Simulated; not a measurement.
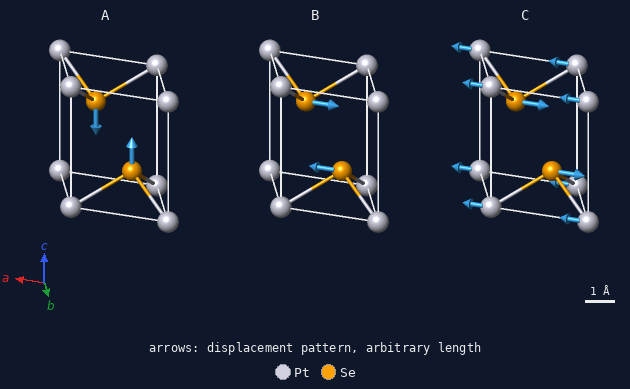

Modes of a crystal of PtSe2 relaxed at 11 GPa, space group P-3m1 (No. 164), at the zone centre (one member of each degenerate set). Displacements are drawn as blue arrows; their common scale and sign are arbitrary. Style: ball-and-stick. Shown: the cell of the calculation, from a free direction.

Theory: DFT PBEsol, scalar-relativistic, plane waves, PAW.

The frequencies depend somewhat on the k-mesh and the smearing.

Which are infrared-active and which Raman-active?

A is A₁g, Raman-active by symmetry (232 cm⁻¹). B is E_g, Raman-active by symmetry (168 cm⁻¹). C is E_u, infrared-active by symmetry (235 cm⁻¹). The crystal has a centre of inversion, so no mode is both. In a metal the free carriers screen the infrared response.

Timing: the PBEsol phonon run behind this took 2.6 min of wall time on one thread of Intel Xeon Platinum 8488C (Sapphire Rapids), with a peak memory of 1.8 GiB. The host was shared with other jobs. The program was a development build.
